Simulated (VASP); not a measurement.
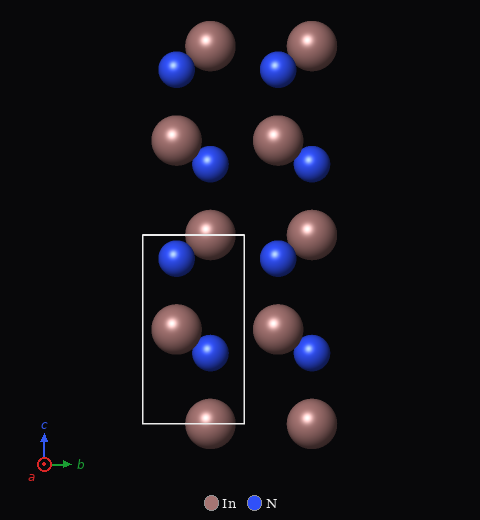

Projection along an edge of the hexagonal mesh, stacking direction c upwards. Every atom sits on one of the three columns of the mesh; call them A, B, C in the order in which they first turn up. The sequence starts with the first layer at or above the cell's origin.

The compound is InN, taken as an entry of the Crystallography Open Database, as set up for an electronic-structure calculation.

Q: Read off the stacking sequence over one period.

A: In(A) – N(A) – In(B) – N(B) (four layers in 5.69 Å).

Q: How are the N layers alone stacked?

A: N layers alone: AB, the hexagonal close-packed type.

Q: Which positions between or in the N layers do the other atoms fill?

A: In: two tetrahedral sites, counted in one hexagonal cell.

Q: What short polytype symbol fits?

A: Polytype symbol 2H, the symbol of a tetrahedral polytype (number of double layers in the repeat and lattice).

Run time: the PBE single point behind this (4 atoms in its input) took 39 s of wall time on one MPI rank of Intel Xeon Platinum 8488C (Sapphire Rapids). Command: `mpirun -np 1 vasp_std > vasp.out`. The host was shared, so the time is rough.
